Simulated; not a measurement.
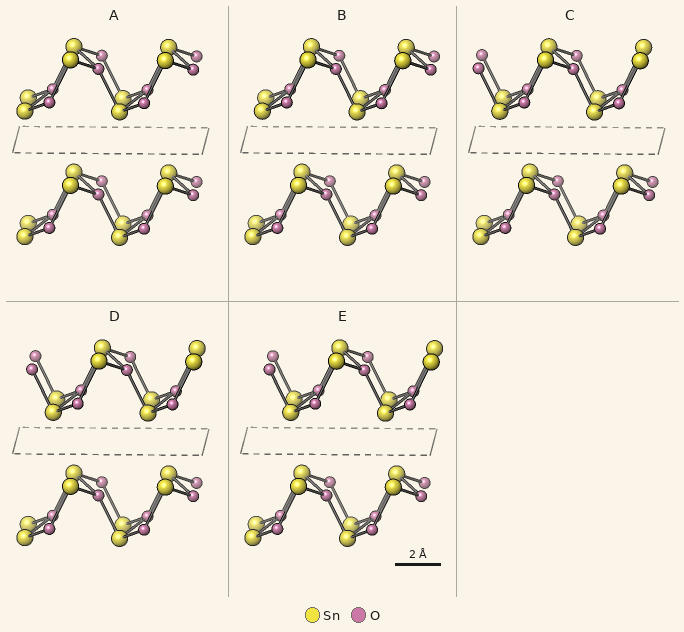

Frames of a one-coordinate scan of solid SnO (Pmn2_1). Style: ball-and-stick. Shown: the layers on both sides of the dashed plane, from the side, nearly along that plane.

Method: DFT LDA, scalar-relativistic, plane waves, PAW. Set-up: plane-wave cutoff 420 eV; k-point mesh 6 × 8 × 3; occupations gaussian; smearing width 0.05 eV; no spin polarisation. Energies (free energies at the smearing named) are counted from the cell as listed in its source, which wasn't relaxed.

### Which coordinate changes from frame to frame?

The crystal above a cut along the (0 1 0) plane of the conventional cell (between a plane of Sn below and one of Sn above, 3.04 Å apart) is slid rigidly by fractions of an in-plane lattice vector 4.22 Å long (a generalised stacking fault). In the frames the slip is 0.00 (A), 0.10 (B), 0.20 (C), 0.30 (D), 0.40 (E). One cut stands in each cell, which starts 11.3 Å high; nothing is relaxed, and the dashed outline marks the cut. Their energies are 0.0 mJ/m², 14.0 mJ/m², 57.5 mJ/m², 127.2 mJ/m², 199.7 mJ/m².

Limits of the set-up: without a dispersion correction the spacing of layers or molecules that only dispersion holds together is unreliable.

Run times: 6 of the runs behind this (LDA single point; inputs of 8 atoms) took 15 to 22 s of wall time each (median 18 s), on 2 threads of Intel Xeon at 2.7 GHz. Launch command: `dft run input.yaml --threads 2 --pin off --max-ram 5120MiB --backend cpu --events-out ev --progress --plain --runs-dir out`. The hosts were shared, and the program was a development build.
